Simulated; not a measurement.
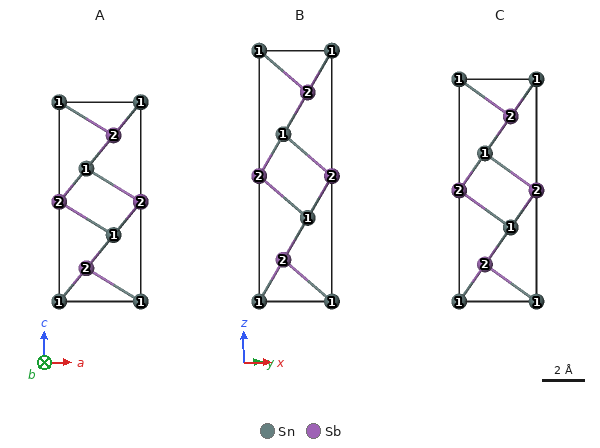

A scan of crystalline SnSb (R-3m): the ratio of the cell's length along z to its lengths across, counted as 1 for the reference, is changed at fixed volume (a c/a path), with the atoms kept at their fractional coordinates. x, y and z are the Cartesian axes of the input. Style: ball-and-stick. Shown: the conventional cell (3 times the calculation's cell), repeated 1 × 2 × 1 with one cell outlined, along the b axis. Lengths and directions refer to the drawn axes.

Theory: DFT PBEsol, scalar-relativistic, plane waves, PAW. Settings: plane-wave cutoff 420 eV; k-point mesh 15 × 15 × 15; occupations gaussian; smearing width 0.15 eV; no spin polarisation. Energies (free energies at the smearing named) are counted from the cell as listed in its source, which wasn't relaxed.

> Rank the frames from lowest to highest energy.

Lowest first: C (the relative ratio 1.00, 0.0 meV/atom), A (the relative ratio 0.85, 28.6 meV/atom), B (the relative ratio 1.20, 77.2 meV/atom). Over the whole scan: the lowest computed point lies at the relative ratio 1.00 (0.0 meV/atom). At the ends of the scan the energy is 28.6 meV/atom (0.85) and 77.2 meV/atom (1.20). The unrelaxed reference is under a pressure of −1.0 GPa. The distortion keeps the space group R-3m. At the relative ratio 1.20 the cell of the drawing goes a 4.307 → 4.053 Å, b 4.307 → 4.053 Å, c 10.721 → 12.107 Å.

Time and hardware: 5 of the runs behind this (PBEsol single point; inputs of 2 atoms) needed 20 to 25 s of wall time each (median 21 s), on one thread (processor not recorded). The program was a development build.
